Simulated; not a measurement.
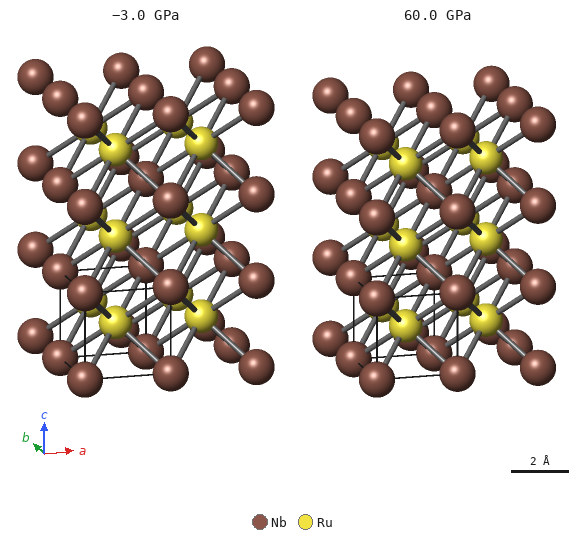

A crystal of NbRu (set up in Pm-3m), relaxed (cell and atoms) at several target pressures. The picture shows the first and the last member. Style: ball-and-stick. Shown: the cell of the calculation, repeated 2 × 2 × 3 with one cell outlined, slightly off an axis.

Computed with an electronic-structure code: DFT PBE, scalar-relativistic, plane waves, PAW. Set-up: plane-wave cutoff 420 eV; k-point mesh 14 × 14 × 14; occupations gaussian; smearing width 0.1 eV; no spin polarisation; cell and atoms relaxed; force threshold 0.008 eV/Å.

| pressure (GPa) | volume (Å³/atom) | a (Å) |
| --- | --- | --- |
| −3.0 | 16.190 | 3.187 |
| 0.0 | 15.978 | 3.173 |
| 3.0 | ? | ? |
| 8.0 | 15.474 | 3.140 |
| 15.0 | 15.094 | 3.114 |
| 30.0 | 14.412 | 3.066 |
| 60.0 | 13.387 | 2.992 |

> Fill in the missing row.

Murnaghan's form V = V₀(1 + B′P/B₀)^(−1/B′), with V₀ = 15.978 Å³ from the row at zero pressure, fits the other rows with B₀ = 236 GPa and B′ = 3.90 (largest miss 0.004 Å³). At 3.0 GPa it gives 15.978 × (1 + 3.90 × 3.0/236)^(−1/3.90) = 15.781 Å³ per atom. The calculation gives 15.779 Å³/atom (a = 3.160 Å). The estimate is 0.002 Å³/atom too high. From the first member to the last: Nb–Nb 3.187 → 2.992 Å, Nb–Ru 2.760 → 2.591 Å.

The whole series:

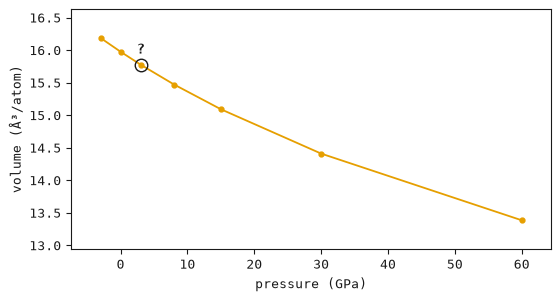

Time and hardware: 7 of the runs behind this (inputs of 2 atoms) took 22 to 36 s of wall time each (median 27 s), on one thread of Arm Neoverse V1 (where recorded). For example: PBE cell relaxation, 22 s. Some hosts were shared, so the times are rough. The program was a development build.
